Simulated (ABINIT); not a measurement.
Electronic-structure run, with input and output: Au (part 2 of 4)

Au (1 atom in the cell); Kohn-Sham DFT of a periodic cell, SCAN, JTH PAW PBE v2.0, no spin polarisation (ABINIT 10.8.3); cutoff 653.07 eV, 11×11×11 k-mesh, fermi-dirac of 0.05 eV. The structure derives from a Materials Project entry.

Geometry of the input (Å; fractional positions):
```
-1.6573  1.6573  1.6573
1.6573  -1.6573  1.6573
1.6573  1.6573  -1.6573
Au 0.0000  0.0000  0.0000
```

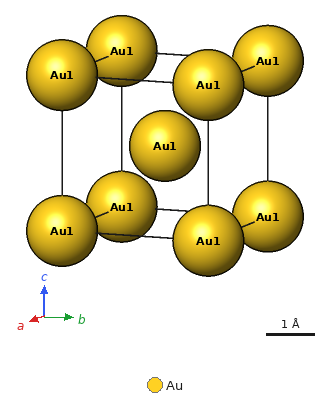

**Figure 1.** The structure (spheres-only view of the cell 2 times as large as that of the calculation, set on its symmetry axes, seen slightly off an axis; atoms are numbered from 1 in the order of the input). An atom can appear more than once, as a periodic image.

## Output, continued
```
--------------------------------------------------------------------------------

================================================================================
 Non-SCF case, kpt    1 (  0.00000  0.00000  0.00000), residuals and eigenvalues=
  9.28E-12  4.96E-12  7.61E-12  8.95E-12  3.79E-12  8.97E-12  4.44E-12  5.81E-12
  6.18E-12  3.10E-12  4.02E-12  9.44E-12  6.39E-12  1.86E-07  6.25E-12  6.10E-05
 -1.0940E-01  6.8273E-02  6.8273E-02  6.8273E-02  1.3173E-01  1.3173E-01
  9.0429E-01  9.0429E-01  9.0429E-01  1.1103E+00  1.1103E+00  1.1103E+00
  1.1773E+00  1.1773E+00  1.3527E+00  1.3528E+00
 Non-SCF case, kpt    2 (  0.04545 -0.04545  0.04545), residuals and eigenvalues=
  5.02E-12  5.06E-12  8.27E-12  7.25E-12  5.13E-12  5.26E-12  7.91E-12  2.10E-12
  9.75E-12  7.43E-12  4.54E-12  8.45E-12  1.83E-07  1.04E-07  1.50E-04  4.88E-05
 -1.0391E-01  6.8527E-02  6.8527E-02  7.0156E-02  1.2868E-01  1.3288E-01
  8.9640E-01  9.1014E-01  9.1014E-01  1.0390E+00  1.0900E+00  1.0900E+00
  1.1977E+00  1.2291E+00  1.3556E+00  1.3711E+00
 Non-SCF case, kpt    3 (  0.09091 -0.09091  0.09091), residuals and eigenvalues=
  7.42E-12  2.22E-12  9.80E-12  9.86E-12  5.55E-12  4.23E-12  7.79E-12  2.40E-12
  4.51E-12  9.38E-12  6.19E-12  7.04E-12  7.94E-07  6.94E-06  7.66E-04  2.59E-05
 -8.7783E-02  6.9570E-02  6.9570E-02  7.5706E-02  1.1989E-01  1.3603E-01
  8.7867E-01  9.2129E-01  9.2129E-01  9.4227E-01  1.0491E+00  1.0491E+00
  1.2524E+00  1.2736E+00  1.3466E+00  1.4133E+00
 Non-SCF case, kpt    4 (  0.13636 -0.13636  0.13636), residuals and eigenvalues=
  7.58E-12  8.26E-12  7.73E-12  9.19E-12  2.95E-12  9.06E-12  7.76E-12  9.43E-12
  7.09E-12  6.27E-12  2.13E-12  5.90E-12  4.25E-07  9.15E-05  2.30E-07  5.60E-04
 -6.2207E-02  7.2142E-02  7.2142E-02  8.4615E-02  1.0637E-01  1.4053E-01
  8.5405E-01  8.6007E-01  9.0637E-01  9.0637E-01  1.0357E+00  1.0357E+00
  1.2971E+00  1.3282E+00  1.3311E+00  1.4657E+00
 Non-SCF case, kpt    5 (  0.18182 -0.18182  0.18182), residuals and eigenvalues=
  3.05E-12  2.55E-12  9.14E-12  3.62E-12  6.68E-12  4.54E-12  3.29E-12  9.44E-12
  3.82E-12  5.83E-12  3.58E-12  3.45E-12  1.50E-07  2.61E-04  1.40E-05  1.15E-05
 -2.9838E-02  7.7189E-02  7.7189E-02  8.9593E-02  9.6366E-02  1.4627E-01
  7.8193E-01  8.4514E-01  8.4958E-01  8.4958E-01  1.0726E+00  1.0726E+00
  1.3060E+00  1.3127E+00  1.4272E+00  1.4578E+00
 Non-SCF case, kpt    6 (  0.22727 -0.22727  0.22727), residuals and eigenvalues=
  9.12E-12  3.24E-12  2.02E-12  8.86E-12  7.81E-12  5.29E-12  4.96E-12  7.63E-12
  7.62E-12  5.88E-12  2.79E-12  8.86E-12  8.10E-12  4.51E-05  1.15E-05  1.40E-04
  3.4496E-03  7.1214E-02  8.5579E-02  8.5579E-02  1.1022E-01  1.5615E-01
  7.2954E-01  7.7916E-01  7.7916E-01  8.3502E-01  1.1338E+00  1.1338E+00
  1.2726E+00  1.2955E+00  1.3877E+00  1.5373E+00
 Non-SCF case, kpt    7 (  0.27273 -0.27273  0.27273), residuals and eigenvalues=
  1.34E-12  7.51E-12  3.33E-12  7.38E-12  4.14E-12  6.71E-12  5.38E-12  4.21E-12
  7.67E-12  7.38E-12  4.69E-12  9.44E-12  6.58E-12  2.61E-08  2.65E-08  3.20E-06
  2.6706E-02  5.2858E-02  9.7841E-02  9.7841E-02  1.2521E-01  1.7926E-01
  6.9711E-01  7.0746E-01  7.0746E-01  8.2926E-01  1.1743E+00  1.2069E+00
  1.2069E+00  1.2794E+00  1.3857E+00  1.6371E+00
 Non-SCF case, kpt    8 (  0.31818 -0.31818  0.31818), residuals and eigenvalues=
  6.54E-12  6.14E-12  6.48E-12  4.50E-12  1.85E-12  6.59E-12  1.44E-12  9.97E-12
  9.52E-12  9.86E-12  4.88E-12  7.43E-12  3.76E-12  7.71E-12  9.14E-12  1.40E-09
  3.1899E-02  3.5956E-02  1.1393E-01  1.1393E-01  1.4017E-01  2.2377E-01
  6.3920E-01  6.3920E-01  6.8051E-01  8.2682E-01  1.0649E+00  1.2651E+00
  1.2864E+00  1.2864E+00  1.4061E+00  1.6947E+00
 Non-SCF case, kpt    9 (  0.36364 -0.36364  0.36364), residuals and eigenvalues=
  4.16E-12  7.22E-12  1.93E-12  6.84E-12  3.37E-12  8.44E-12  3.93E-12  6.78E-12
  8.40E-12  9.31E-12  9.40E-12  6.56E-12  7.88E-13  4.44E-12  1.04E-11  6.92E-07
  2.1667E-02  2.4483E-02  1.3291E-01  1.3291E-01  1.5381E-01  2.8591E-01
  5.7774E-01  5.7774E-01  6.7046E-01  8.2648E-01  9.6438E-01  1.2536E+00
  1.3675E+00  1.3675E+00  1.4366E+00  1.7380E+00
 Non-SCF case, kpt   10 (  0.40909 -0.40909  0.40909), residuals and eigenvalues=
  5.47E-12  8.54E-12  2.93E-12  6.55E-12  7.45E-12  6.52E-12  6.31E-12  9.19E-12
  6.08E-12  5.50E-12  8.17E-12  8.02E-12  9.24E-12  1.12E-10  1.13E-10  4.08E-05
  1.0865E-02  1.3565E-02  1.5243E-01  1.5243E-01  1.6479E-01  3.5810E-01
  5.2693E-01  5.2693E-01  6.5184E-01  8.2715E-01  8.8537E-01  1.2454E+00
  1.4448E+00  1.4448E+00  1.4752E+00  1.7511E+00
 Non-SCF case, kpt   11 (  0.45455 -0.45455  0.45455), residuals and eigenvalues=
  6.19E-12  7.40E-12  6.47E-12  7.72E-12  8.78E-12  5.64E-12  3.29E-12  6.92E-12
  9.41E-12  6.07E-12  5.61E-12  7.52E-12  2.25E-11  1.81E-11  4.65E-11  3.02E-05
  4.1522E-03  5.0284E-03  1.6817E-01  1.6817E-01  1.7193E-01  4.3244E-01
  4.9208E-01  4.9208E-01  6.1070E-01  8.2792E-01  8.4075E-01  1.2405E+00
  1.5085E+00  1.5085E+00  1.5158E+00  1.7341E+00
 Non-SCF case, kpt   12 (  0.50000 -0.50000  0.50000), residuals and eigenvalues=
  7.67E-12  6.70E-12  4.27E-12  8.95E-12  8.92E-12  3.45E-12  2.78E-12  7.00E-12
  4.20E-12  9.57E-12  9.32E-12  2.89E-12  4.63E-13  1.28E-09  1.37E-08  8.92E-05
  1.8765E-03  1.8765E-03  1.7441E-01  1.7441E-01  1.7441E-01  4.7940E-01
  4.7940E-01  4.7940E-01  5.7310E-01  8.2824E-01  8.2824E-01  1.2389E+00
  1.5366E+00  1.5366E+00  1.5366E+00  1.7214E+00
 Non-SCF case, kpt   13 (  0.43750 -0.43750  0.50000), residuals and eigenvalues=
  4.98E-12  7.74E-12  4.12E-12  6.11E-12  8.33E-12  9.12E-12  9.01E-12  9.33E-12
  2.92E-12  8.99E-12  5.73E-12  5.93E-12  5.53E-11  5.66E-11  1.45E-10  3.84E-04
  4.2069E-03  4.7002E-03  1.6578E-01  1.6830E-01  1.7490E-01  4.4996E-01
  4.7080E-01  4.9126E-01  6.1499E-01  8.3113E-01  8.3629E-01  1.2401E+00
  1.4857E+00  1.5124E+00  1.5475E+00  1.7165E+00
 Non-SCF case, kpt   14 (  0.37500 -0.37500  0.50000), residuals and eigenvalues=
  3.58E-12  4.96E-12  9.26E-12  2.95E-12  8.25E-12  7.32E-12  4.06E-12  7.92E-12
  7.37E-12  9.87E-12  6.05E-12  7.74E-12  2.00E-11  3.57E-10  4.92E-09  4.19E-04
  1.0514E-02  1.3128E-02  1.4390E-01  1.5132E-01  1.7628E-01  4.1160E-01
  4.4693E-01  5.2271E-01  6.8375E-01  8.4560E-01  8.5932E-01  1.2398E+00
  1.3913E+00  1.4716E+00  1.5789E+00  1.6950E+00
 Non-SCF case, kpt   15 (  0.31250 -0.31250  0.50000), residuals and eigenvalues=
  8.46E-12  5.40E-12  9.55E-12  9.66E-12  2.35E-12  8.43E-12  3.40E-12  8.35E-12
  4.76E-12  5.48E-12  5.28E-12  8.24E-12  4.71E-12  2.30E-11  4.75E-05  1.67E-04
  1.8247E-02  2.7020E-02  1.1629E-01  1.2882E-01  1.7836E-01  3.8563E-01
  4.1214E-01  5.6587E-01  7.3276E-01  8.9261E-01  8.9510E-01  1.2269E+00
  1.2948E+00  1.4497E+00  1.6280E+00  1.6555E+00
 Non-SCF case, kpt   16 (  0.25000 -0.25000  0.50000), residuals and eigenvalues=
  5.27E-12  3.60E-12  6.41E-12  6.53E-12  9.77E-12  6.01E-12  7.34E-12  7.93E-12
  7.96E-12  8.11E-12  7.49E-12  6.74E-12  4.63E-12  7.43E-12  9.59E-07  2.20E-05
  2.1578E-02  4.6089E-02  8.8757E-02  1.1109E-01  1.8084E-01  3.7090E-01
  3.7093E-01  6.1427E-01  7.4769E-01  9.4165E-01  9.8010E-01  1.1943E+00
  1.2081E+00  1.4598E+00  1.6208E+00  1.6549E+00
 Non-SCF case, kpt   17 (  0.18750 -0.18750  0.50000), residuals and eigenvalues=
  9.61E-12  2.49E-12  6.90E-12  6.82E-12  2.80E-12  4.55E-12  7.22E-12  6.52E-12
  8.73E-12  7.98E-12  6.33E-12  6.37E-12  3.55E-09  3.12E-11  4.65E-05  7.94E-06
  1.4374E-02  6.4837E-02  6.9784E-02  1.0769E-01  1.8335E-01  3.2713E-01
  3.6344E-01  6.6307E-01  7.4577E-01  9.9720E-01  1.0849E+00  1.1382E+00
  1.1497E+00  1.4945E+00  1.5911E+00  1.6332E+00
 Non-SCF case, kpt   18 (  0.12500 -0.12500  0.50000), residuals and eigenvalues=
  5.77E-12  5.64E-12  9.98E-12  7.83E-12  8.89E-12  7.06E-12  9.11E-12  9.74E-12
  8.78E-12  5.72E-12  8.53E-12  8.60E-12  8.53E-12  1.74E-08  3.81E-11  4.62E-08
  1.1139E-03  4.6597E-02  9.6875E-02  1.1509E-01  1.8549E-01  2.8425E-01
  3.6003E-01  7.0750E-01  7.3831E-01  1.0588E+00  1.0818E+00  1.1050E+00
  1.1961E+00  1.5232E+00  1.5397E+00  1.5679E+00
 Non-SCF case, kpt   19 (  0.06250 -0.06250  0.50000), residuals and eigenvalues=
  9.47E-12  8.04E-12  9.13E-12  5.17E-12  9.80E-12  4.96E-12  3.23E-12  2.67E-12
  5.05E-12  9.98E-12  8.32E-12  7.37E-12  4.35E-12  7.14E-11  2.16E-09  1.02E-07
 -9.6156E-03  3.5236E-02  1.2356E-01  1.2377E-01  1.8694E-01  2.4733E-01
  3.5869E-01  7.3105E-01  7.4082E-01  1.0503E+00  1.0706E+00  1.1180E+00
  1.2842E+00  1.4335E+00  1.5533E+00  1.5802E+00
 Non-SCF case, kpt   20 (  0.00000  0.00000  0.50000), residuals and eigenvalues=
  5.38E-12  6.78E-12  8.24E-12  3.10E-12  4.28E-12  7.86E-12  3.17E-12  7.13E-12
  6.05E-12  5.71E-12  7.66E-12  3.94E-12  9.93E-12  2.92E-10  2.40E-09  2.49E-07
 -1.3560E-02  3.1383E-02  1.2704E-01  1.3784E-01  1.8745E-01  2.2984E-01
  3.5836E-01  7.2806E-01  7.5373E-01  1.0397E+00  1.0572E+00  1.1476E+00
  1.3209E+00  1.3937E+00  1.5483E+00  1.5973E+00
 Non-SCF case, kpt   21 (  0.00000  0.00000  0.43750), residuals and eigenvalues=
  9.89E-12  3.50E-12  7.98E-12  7.52E-12  6.94E-12  9.57E-12  8.70E-12  8.17E-12
  7.70E-12  6.81E-12  6.46E-12  4.01E-12  5.82E-12  1.44E-10  1.43E-07  1.49E-03
 -1.3207E-02  3.2666E-02  1.2575E-01  1.3747E-01  1.8139E-01  1.9521E-01
  4.0309E-01  7.3459E-01  7.6583E-01  1.0351E+00  1.0516E+00  1.1562E+00
  1.2652E+00  1.4520E+00  1.5229E+00  1.5940E+00
 Non-SCF case, kpt   22 (  0.00000  0.00000  0.37500), residuals and eigenvalues=
  3.19E-12  6.28E-12  8.67E-12  9.49E-12  6.77E-12  6.30E-12  7.49E-12  6.67E-12
  4.13E-12  8.32E-12  9.44E-12  6.35E-12  6.84E-12  1.18E-06  4.46E-08  1.86E-05
 -1.3801E-02  3.6364E-02  1.2030E-01  1.3648E-01  1.4389E-01  1.6514E-01
  4.8782E-01  7.5378E-01  7.9992E-01  1.0239E+00  1.0356E+00  1.1787E+00
  1.1910E+00  1.4752E+00  1.5259E+00  1.5533E+00
 Non-SCF case, kpt   23 (  0.00000  0.00000  0.31250), residuals and eigenvalues=
  4.36E-12  8.08E-12  3.75E-12  4.48E-12  8.62E-12  6.59E-12  9.46E-12  4.26E-12
  9.40E-12  7.92E-12  8.46E-12  6.63E-12  9.23E-12  4.79E-06  8.12E-05  1.80E-04
 -2.0900E-02  4.2034E-02  9.4704E-02  1.2460E-01  1.3518E-01  1.4310E-01
  5.8463E-01  7.8434E-01  8.5078E-01  1.0101E+00  1.0110E+00  1.1244E+00
  1.2081E+00  1.4317E+00  1.5141E+00  1.5247E+00
 Non-SCF case, kpt   24 (  0.00000  0.00000  0.25000), residuals and eigenvalues=
  8.17E-12  8.86E-12  5.79E-12  6.40E-12  8.31E-12  3.46E-12  2.75E-12  6.92E-12
  6.66E-12  6.41E-12  7.77E-12  7.07E-12  3.81E-08  3.15E-04  7.09E-05  2.49E-06
 -4.0175E-02  4.8941E-02  7.5273E-02  1.1980E-01  1.2150E-01  1.3389E-01
  6.8666E-01  8.2368E-01  9.1228E-01  9.8148E-01  9.9693E-01  1.0702E+00
  1.2356E+00  1.3999E+00  1.4436E+00  1.4753E+00
 Non-SCF case, kpt   25 (  0.00000  0.00000  0.18750), residuals and eigenvalues=
  4.59E-12  5.53E-12  7.21E-12  6.38E-12  3.04E-12  7.54E-12  9.90E-12  3.11E-12
  9.00E-12  7.26E-12  5.49E-12  5.46E-12  2.19E-06  7.87E-04  6.80E-05  5.89E-05
 -6.6161E-02  5.6106E-02  6.9851E-02  9.8723E-02  1.2214E-01  1.3286E-01
  7.8725E-01  8.6590E-01  9.5178E-01  9.7810E-01  9.8921E-01  1.0347E+00
  1.2461E+00  1.3827E+00  1.3922E+00  1.3955E+00
 Non-SCF case, kpt   26 (  0.00000  0.00000  0.12500), residuals and eigenvalues=
  5.08E-12  8.84E-12  5.50E-12  7.56E-12  6.31E-12  6.96E-12  8.73E-12  8.02E-12
  9.34E-12  5.27E-12  8.74E-12  6.71E-12  4.06E-07  8.00E-06  1.29E-04  2.12E-04
 -8.9174E-02  6.2401E-02  6.8886E-02  8.2243E-02  1.2576E-01  1.3219E-01
  8.6785E-01  8.9659E-01  9.2673E-01  1.0034E+00  1.0315E+00  1.0410E+00
  1.2294E+00  1.3112E+00  1.3659E+00  1.3809E+00
 Non-SCF case, kpt   27 (  0.00000  0.00000  0.06250), residuals and eigenvalues=
  8.57E-12  8.82E-12  6.35E-12  6.52E-12  8.21E-12  3.54E-12  8.61E-12  8.29E-12
  4.95E-12  7.28E-12  4.28E-12  8.58E-12  7.05E-07  2.51E-07  6.87E-06  4.87E-06
 -1.0422E-01  6.6728E-02  6.8468E-02  7.1828E-02  1.2993E-01  1.3184E-01
  8.9971E-01  9.0458E-01  9.1010E-01  1.0618E+00  1.0692E+00  1.0904E+00
  1.2007E+00  1.2301E+00  1.3552E+00  1.3653E+00
 Non-SCF case, kpt   28 (  0.00000  0.00000  0.00000), residuals and eigenvalues=
  9.28E-12  4.96E-12  7.61E-12  8.95E-12  3.79E-12  8.97E-12  4.44E-12  5.81E-12
  6.18E-12  3.10E-12  4.02E-12  9.44E-12  6.39E-12  1.86E-07  6.25E-12  6.10E-05
 -1.0940E-01  6.8273E-02  6.8273E-02  6.8273E-02  1.3173E-01  1.3173E-01
  9.0429E-01  9.0429E-01  9.0429E-01  1.1103E+00  1.1103E+00  1.1103E+00
  1.1773E+00  1.1773E+00  1.3527E+00  1.3528E+00
 Non-SCF case, kpt   29 (  0.02500  0.02500  0.02500), residuals and eigenvalues=
  7.42E-12  2.76E-12  8.94E-12  6.31E-12  8.64E-13  5.43E-12  3.27E-12  7.00E-12
  6.63E-12  8.90E-12  2.99E-12  9.00E-12  7.88E-12  5.70E-07  3.38E-07  1.28E-06
 -1.0443E-01  6.7320E-02  6.7320E-02  7.2282E-02  1.3093E-01  1.3093E-01
  9.0288E-01  9.0288E-01  9.0816E-01  1.0648E+00  1.0792E+00  1.0792E+00
  1.2150E+00  1.2150E+00  1.3615E+00  1.3619E+00
 Non-SCF case, kpt   30 (  0.05000  0.05000  0.05000), residuals and eigenvalues=
  7.86E-12  3.57E-12  2.98E-12  6.93E-12  2.58E-12  8.25E-12  8.08E-12  9.24E-12
  7.87E-12  5.66E-12  6.75E-12  9.74E-12  2.14E-10  8.00E-05  5.99E-04  1.44E-05
 -8.9966E-02  6.4323E-02  6.4323E-02  8.4367E-02  1.2924E-01  1.2924E-01
  8.8634E-01  8.8634E-01  9.1975E-01  9.6981E-01  1.0604E+00  1.0604E+00
  1.2541E+00  1.2543E+00  1.3594E+00  1.3994E+00
 Non-SCF case, kpt   31 (  0.07500  0.07500  0.07500), residuals and eigenvalues=
  9.24E-12  3.05E-12  9.63E-12  4.58E-12  3.22E-12  7.88E-12  6.20E-12  9.19E-12
  2.67E-12  7.03E-12  1.17E-12  9.93E-12  2.32E-07  6.98E-05  1.11E-05  8.19E-05
 -6.7365E-02  5.9250E-02  5.9250E-02  1.0468E-01  1.2812E-01  1.2812E-01
  8.4403E-01  8.4403E-01  8.6246E-01  9.3906E-01  1.0863E+00  1.0863E+00
  1.2652E+00  1.2653E+00  1.3252E+00  1.4722E+00
 Non-SCF case, kpt   32 (  0.10000  0.10000  0.10000), residuals and eigenvalues=
  3.15E-12  9.35E-12  7.06E-12  6.98E-12  6.68E-12  6.96E-12  3.64E-12  3.20E-12
  4.43E-12  9.48E-12  3.01E-12  9.17E-12  1.49E-08  4.87E-06  8.76E-08  1.03E-04
 -3.8905E-02  5.2842E-02  5.2842E-02  1.2850E-01  1.2850E-01  1.3340E-01
  7.5534E-01  7.8974E-01  7.8974E-01  9.6608E-01  1.1438E+00  1.1438E+00
  1.2625E+00  1.2626E+00  1.2932E+00  1.5616E+00
 Non-SCF case, kpt   33 (  0.12500  0.12500  0.12500), residuals and eigenvalues=
  2.65E-12  3.60E-12  7.00E-12  2.46E-12  5.48E-12  7.12E-12  8.62E-12  6.01E-12
  8.30E-12  4.02E-12  8.75E-12  7.19E-12  7.37E-09  5.66E-08  6.10E-11  8.57E-04
 -7.7246E-03  4.6596E-02  4.6596E-02  1.3029E-01  1.3029E-01  1.7051E-01
  6.5446E-01  7.3410E-01  7.3410E-01  1.0008E+00  1.2192E+00  1.2192E+00
  1.2576E+00  1.2576E+00  1.2659E+00  1.6490E+00
 Non-SCF case, kpt   34 (  0.15000  0.15000  0.15000), residuals and eigenvalues=
  6.35E-12  6.50E-12  6.40E-12  5.26E-12  5.54E-12  2.50E-12  9.45E-12  6.10E-12
  6.94E-12  3.45E-12  6.03E-12  6.98E-12  2.27E-11  8.58E-12  9.16E-12  5.51E-04
  2.2343E-02  4.2062E-02  4.2062E-02  1.3283E-01  1.3283E-01  2.1526E-01
  5.6467E-01  6.8084E-01  6.8084E-01  1.0432E+00  1.2489E+00  1.2508E+00
  1.2508E+00  1.3104E+00  1.3104E+00  1.6646E+00
 Non-SCF case, kpt   35 (  0.17500  0.17500  0.17500), residuals and eigenvalues=
  5.03E-12  5.26E-12  5.29E-12  4.80E-12  1.87E-12  9.18E-12  6.36E-12  3.62E-12
  5.70E-12  8.58E-12  7.13E-12  6.10E-12  1.28E-11  2.55E-08  9.71E-08  8.47E-06
  4.0307E-02  4.0307E-02  4.6924E-02  1.3542E-01  1.3542E-01  2.6515E-01
  4.9193E-01  6.3114E-01  6.3114E-01  1.0932E+00  1.2457E+00  1.2522E+00
  1.2522E+00  1.4026E+00  1.4026E+00  1.5907E+00
 Non-SCF case, kpt   36 (  0.20000  0.20000  0.20000), residuals and eigenvalues=
  7.40E-12  7.38E-12  8.14E-12  7.42E-12  5.31E-12  8.97E-12  9.25E-12  6.06E-12
```

The SCAN band structure behind this took 2.1 min (wall time) on one thread of Arm Neoverse V1. Launch command: `abinit run.abi > log 2>&1`. The host was shared with other jobs.
